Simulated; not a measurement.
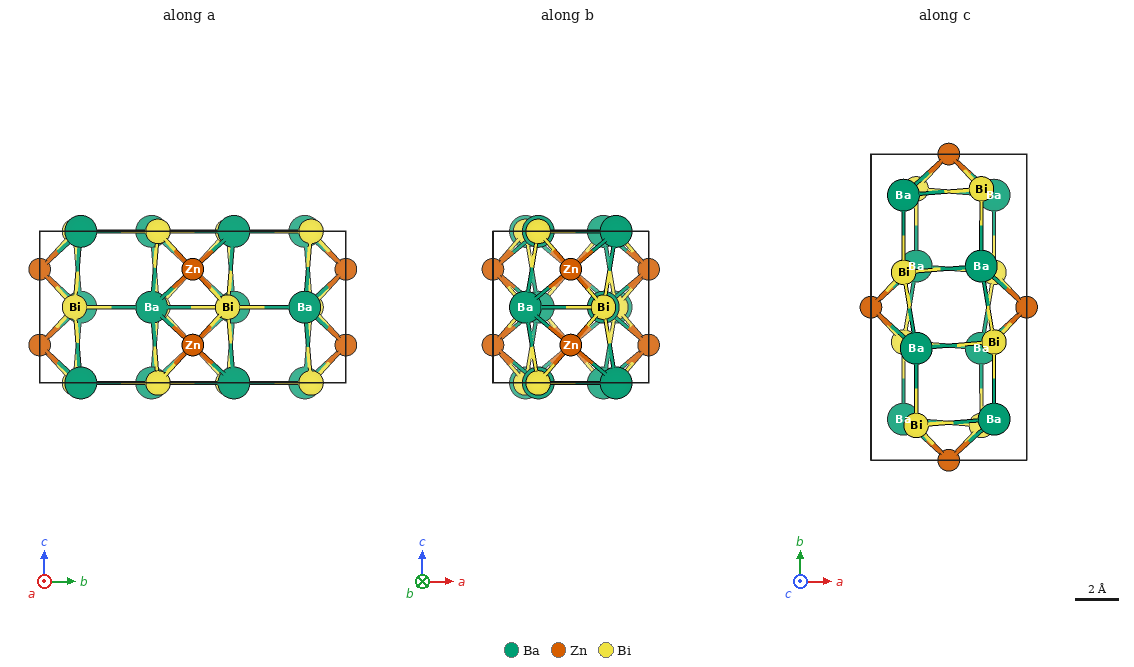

An orthographic ball-and-stick view of the structure, along the a axis, along the b axis and along the c axis. The lines enclose the conventional unit cell; boundary atoms appear with their images.

Cell parameters: a = 7.383 Å, b = 14.526 Å, c = 7.190 Å, α = 90.00°, β = 90.00°, γ = 90.00°.

Pairs joined by sticks: Ba–Bi up to 4.60 Å, Ba–Zn up to 3.93 Å, Bi–Zn up to 3.51 Å (cut-off distances).

**Find the formula by counting the atoms in the cell.**

Ba$_{2}$ZnBi$_{2}$. The cell holds 8 Ba, 4 Zn, 8 Bi, counting shared atoms by their share.

**Give the crystal system and centring.**

Body-centred orthorhombic.

**State the space group and its number.**

Ibam (No. 72), with Ba on 8j, Zn on 4b and Bi on 8j.

The initial geometry was a measured structure from the Crystallography Open Database. The final geometry of a relaxation with DFT PBE, scalar-relativistic, plane waves, PAW is shown.

The PBE cell relaxation behind this (10 atoms in its input) needed 1.7 min of wall time on 8 threads (processor not recorded). The command was `dft run input.yaml --threads 8 --pin off --max-ram 12288MiB --backend cpu --events-out ev --progress --plain --runs-dir out`. The program was a development build.
